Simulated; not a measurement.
Consider NaNiO2.

Space group R-3m; the calculation finds a residual pressure of about 6 GPa at this fixed cell; spin-polarised. It comes out metallic at this level (no Hubbard term), which in such compounds can be an artefact. Net moment 1.0 μB in the 4-atom cell of the calculation; not all magnetic orders were tried. The cell comes from a database of computed structures, not from a measurement.

```xyz
12
Lattice="2.9452 0.0000 0.0000 -1.4726 2.5506 0.0000 0.0000 0.0000 15.5185" Properties=species:S:1:pos:R:3 pbc="T T T"
Na    1.4726    0.8502   12.9321
Na    0.0000    0.0000    7.7593
Na    0.0000    1.7004    2.5865
Ni    1.4726    0.8502    5.1728
Ni    0.0000    1.7004   10.3457
Ni    0.0000    0.0000    0.0000
O     1.4726    0.8502    9.3468
O     0.0000    1.7004   14.5196
O     0.0000    0.0000    4.1740
O     0.0000    0.0000   11.3445
O     1.4726    0.8502    0.9989
O     0.0000    1.7004    6.1717
```

Level of theory: DFT PBE, scalar-relativistic, plane waves, PAW.

Question: What makes up the frontier states of this crystal?

Answer: Only one spin has states at and just above the Fermi level: the calculation gives a half-metallic state. The states at the Fermi level: O 2p (50 %) and Ni 3d (50 %) by Löwdin projection on a minimal orbital set; in space Ni about 55 %, O about 45 % and Na little.

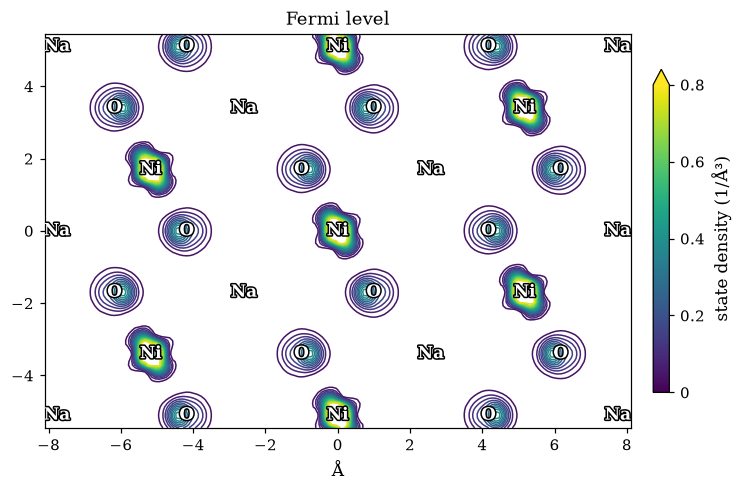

Computed densities of these states (window −0.25 to +0.25 eV about the Fermi level) on the (110) plane of the conventional cell.

In a PAW calculation such maps are meaningful between the atoms, not at the nuclei.

Cost of the run: 7.1 s on 2 threads of AMD EPYC 7B13 (Zen 3), on a shared host, peak memory 0.61 GiB.
